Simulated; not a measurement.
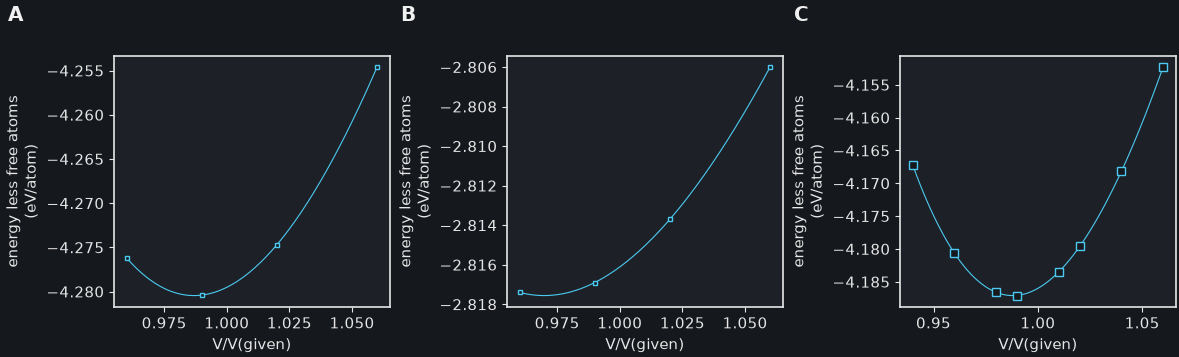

Each panel shows the energy less free atoms against V/V(given) for one of these solids: Bi, R-3m (No. 166), 35.4 Å³/atom; CuAu, P4/mmm (No. 123), 14.4 Å³/atom; Li₃Pb, Fm-3m (No. 225), 18.7 Å³/atom.

Calculation: periodic Kohn-Sham DFT of a crystal at fixed atoms, scaled to the stated factor times the given cell; pressure positive in compression, energy less spherical unpolarised free atoms. Level: PBEsol, no spin-orbit coupling.

Q: Which panel belongs to which solid?

A: A is Bi (energy less free atoms from −4.2804 eV/atom to −4.2546 eV/atom); B is Li₃Pb (energy less free atoms from −2.8174 eV/atom to −2.8060 eV/atom); C is CuAu (energy less free atoms from −4.1871 eV/atom to −4.1523 eV/atom, V0 14.21 Å³/atom, B0 171 GPa).

For Bi, limits of the calculation: no spin-orbit coupling on heavy atoms; shape and atomic fractions are frozen while scaling, which makes layered, chain and framework solids too stiff.

For CuAu, limits of the calculation: no spin-orbit coupling on heavy atoms; shape and atomic fractions are frozen while scaling, which makes layered, chain and framework solids too stiff.

For Li₃Pb, limits of the calculation: no spin-orbit coupling on heavy atoms.

Run times: 15 timed runs behind this (inputs of 2 to 4 atoms) took 19 s to 1.9 min of wall time each (median 62 s), on one thread of various Arm Neoverse and Intel Xeon processors. Launch command of the longest: `dft run input.yaml --threads 1 --pin off --max-ram 3072MiB --backend cpu --events-out ev --progress --plain --runs-dir out`. The hosts were shared, so the times are rough. The program was a development build.
